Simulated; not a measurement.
A point defect in ZrO2. A set of calculations on one system.

Supercell: a = 8.55 Å, b = 8.55 Å, c = 9.52 Å, α = 108.05°, β = 110.78°, γ = 105.09°.

Theory: DFT PBE, scalar-relativistic, plane waves, PAW.

Core electrons are frozen (PAW), so the maps are meaningful between the atoms, not at the nuclei.

### 1. The defect

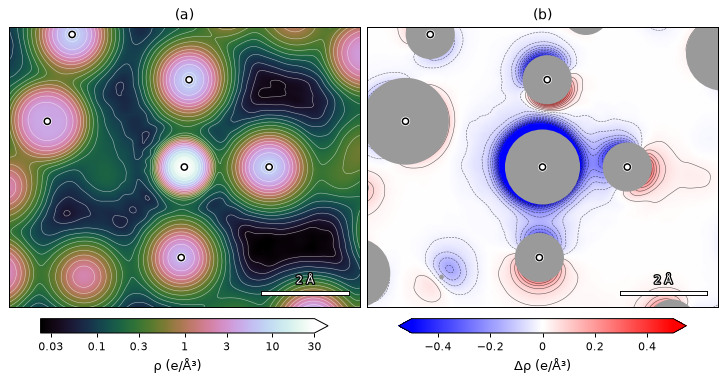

A point defect in ZrO2, in a 48-site supercell (relaxed): (a) valence pseudo-density and (b) its difference from the perfect crystal, on a plane through the defect site (centre) and two of its neighbours; periodic copies of the defect may show near the edges. Circles mark nuclei; grey discs cover the cores in (b).

Host space group P2_1/c; k mesh 2×2×2, Gaussian smearing of 0.05 eV; spin-polarised. Periodic copies of the defect are only 8.6 Å apart, so its states may overlap. The defect started at one place with small seeded moments; other sites and spin states weren't tried.

**Which defect is it: interstitial H, Mg on a zirconium site or a zirconium vacancy?**

Mg on a zirconium site: the site holds an atom whose density differs from that of its host twins. Counted by group (filled d shells left out), the cell holds 2 valence electrons fewer than the perfect one.

### 2. Spin

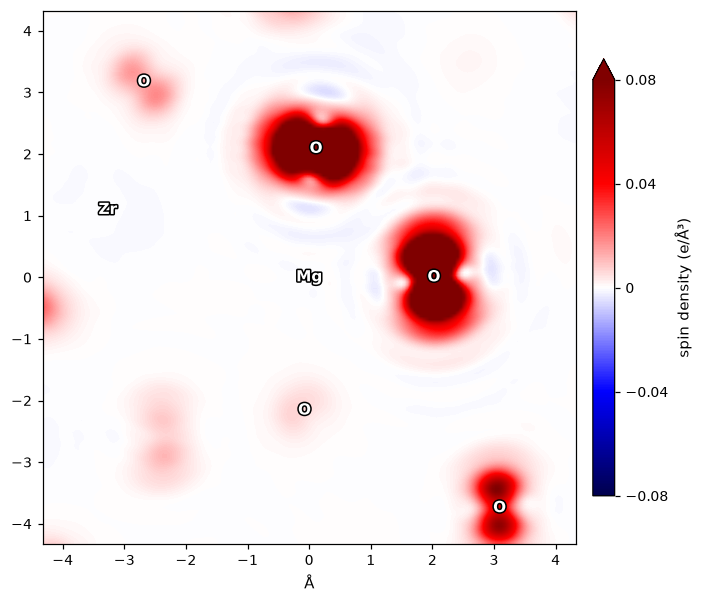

Mg on a zirconium site in ZrO2 (48-site supercell, relaxed). Spin density (up less down): a map on a plane through the defect site (centre) and two of its neighbours; periodic copies of the defect may show near the edges.

**How large is the moment, and where does it sit?**

The supercell carries 1.7 μB, not a whole number, so levels are partly filled under the smearing.
- The unpaired spin is partly localised: about 45 % of it stands above the even share that like atoms far from the site hold, and about 45 % lies on the seven atoms within 2.3 Å of the site, out of 48. The largest shares are on one O atom 2.1 Å from the site (20 %), one O atom 2.0 Å from the site (10 %), one O atom 2.2 Å from the site (10 %) and one O atom 4.7 Å from the site (under 10 %).
- Shares are sums over atomic cells sized by the Bader volumes.
- The cell has no gap at its Fermi level, so the moment rests on partly filled levels; PBE's spreading of carriers and the small cell can cause this, and an isolated defect may keep a whole moment.
- The cell has no gap at its Fermi level, and in so small a cell a shallow state also piles up near the site, so this doesn't show a bound level.

### 3. Changing the charge

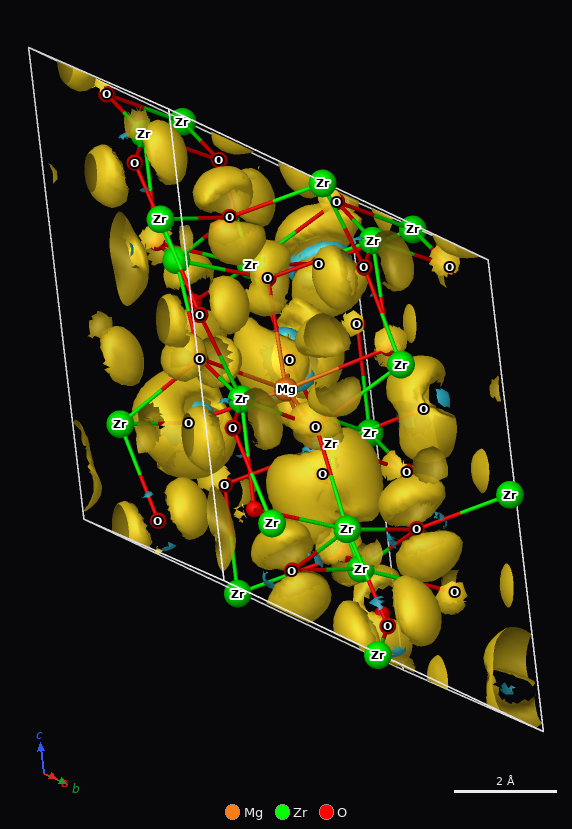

Mg on a zirconium site in ZrO2 (48-site supercell, charge −1 at the neutral defect's positions). Change of density from the neutral defect, for each electron added, positive where density is gained: yellow surfaces at +0.004 and cyan ones at −0.004 1/Å³, in the supercell (defect at the centre) seen slightly off an axis (the regions close to the nuclei are left out). Cores are masked to 0.9 Å (Mg), 1.0 Å (Zr) and 0.6 Å (O).

Host space group P2_1/c; k mesh 2×2×2, Gaussian smearing of 0.05 eV; spin-polarised; the charge is compensated by a uniform background, with no correction for the cell's size. Periodic copies of the defect are only 8.6 Å apart, so its states may overlap. The defect started at one place with small seeded moments; other sites and spin states weren't tried.

**Where does the charge come from or go?**

The map is the change of the whole density, so it holds the host's screening as well as the carrier: about 10 % of it stands above the even share that like atoms far from the site hold, and about 20 % lies on the seven atoms within 2.3 Å of the site, out of 48.
- Shares are sums over atomic cells sized by the Bader volumes.
- The moment goes from 1.7 to 0.9 μB; a value that isn't whole means levels partly filled under the smearing.
- The neutral cell has no gap at its Fermi level: its highest electrons sit in a partly filled band, so moments needn't be whole; PBE's narrow gaps, its spreading of carriers and the small cell can add to this.

Timing: 4 timed runs behind this (inputs of 48 atoms) took 17 s to 11 min of wall time each, on 4 threads of Arm Neoverse V1. Launch command: `dft run input.yaml --threads 4 --pin off --max-ram 10240MiB --backend cpu --events-out ev --progress --plain --runs-dir out`. The machines were shared, and the program was a development build.
